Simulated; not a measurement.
System: GaAs (slab).

The calculation's input:

```
crystal:
  lattice:
    - [4.0626004514, 0.0, 0.0]
    - [0.0, 5.7453846568, 0.0]
    - [0.0, 0.0, 27.1878013541]
  atoms:
    - { symbol: Ga, position: [0.5, 0.5, 0.2758590113] }
    - { symbol: As, position: [0.0, 0.75, 0.2758590113] }
    - { symbol: Ga, position: [0.0, 0.0, 0.3505726742] }
    - { symbol: As, position: [0.5, 0.25, 0.3505726742] }
    - { symbol: Ga, position: [0.5, 0.5, 0.4252863371] }
    - { symbol: As, position: [0.0, 0.75, 0.4252863371] }
    - { symbol: Ga, position: [0.0, 0.0, 0.5] }
    - { symbol: As, position: [0.5, 0.25, 0.5] }
    - { symbol: Ga, position: [0.5, 0.5, 0.5747136629] }
    - { symbol: As, position: [0.0, 0.75, 0.5747136629] }
    - { symbol: Ga, position: [0.0, 0.0, 0.6494273258] }
    - { symbol: As, position: [0.5, 0.25, 0.6494273258] }
    - { symbol: Ga, position: [0.5, 0.5, 0.7241409887] }
    - { symbol: As, position: [0.0, 0.75, 0.7241409887] }
basis:
  ecutwfc: 420
kpoints:
  mp_grid: { grid: [9, 6, 1] }
hamiltonian:
  xc: pbe
scf:
  occupations: { method: gaussian, width: 0.05 }
output:
  forces: true
  eigenvalues: true
  write_density: true
  write_potential: true
  elf: true
  volumetric_format: npy
relax:
  adjacent_minimum: "off"
  f_tol: 0.02
  max_steps: 60
efield:
  axis: 3
  dipole_correction: true
```

Launched as:

```sh
dft run input.yaml --threads 1 --pin off --max-ram 2560MiB --backend cpu --events-out ev --progress --plain --runs-dir out
```

The fields are those of the run's last geometry, not of the input's.

All numbers below come from DFT PBE, scalar-relativistic, plane waves, PAW.

### What can the converged valence pseudo-density and electron localisation function tell about the bonding?

Ga–As (2.45 Å): ρ at the midpoint is about 0.49 e/Å³; the ELF peaks at about 0.75 between the atoms (localised, covalent bonding).
Ga–As (2.50 Å): ρ is about 0.45 e/Å³ halfway; the ELF peaks at about 0.75 between the atoms; a shared electron pair.

### Metal or insulator at this level of theory?

It is gapped, with a Kohn–Sham gap of 0.78 eV at the computed k-points, an upper bound to the gap of this method.

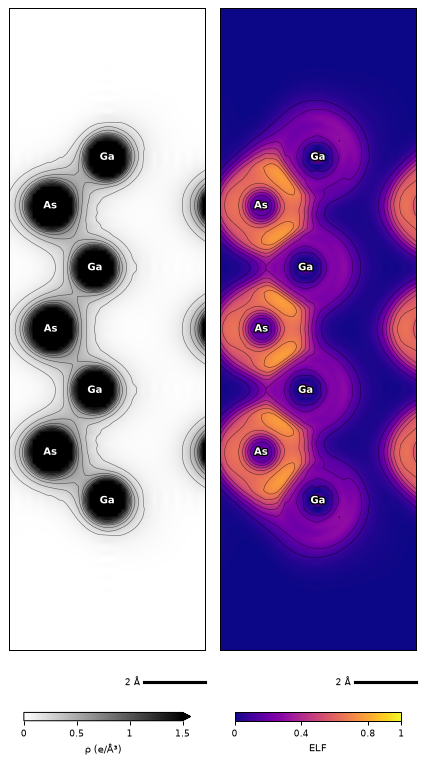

Computed valence pseudo-density and electron localisation function on the (100) plane of the calculation cell, a cut from vacuum to vacuum, in this order. 

The density is the valence pseudo-density of a PAW calculation; it isn't the true density close to the nuclei.

Run time: a run of the PBE relaxation behind this (14 atoms in its input) took 26 min of wall time on one thread of Arm Neoverse V1, with a peak memory of 1.4 GiB. The host was shared with other jobs. The program was a development build.
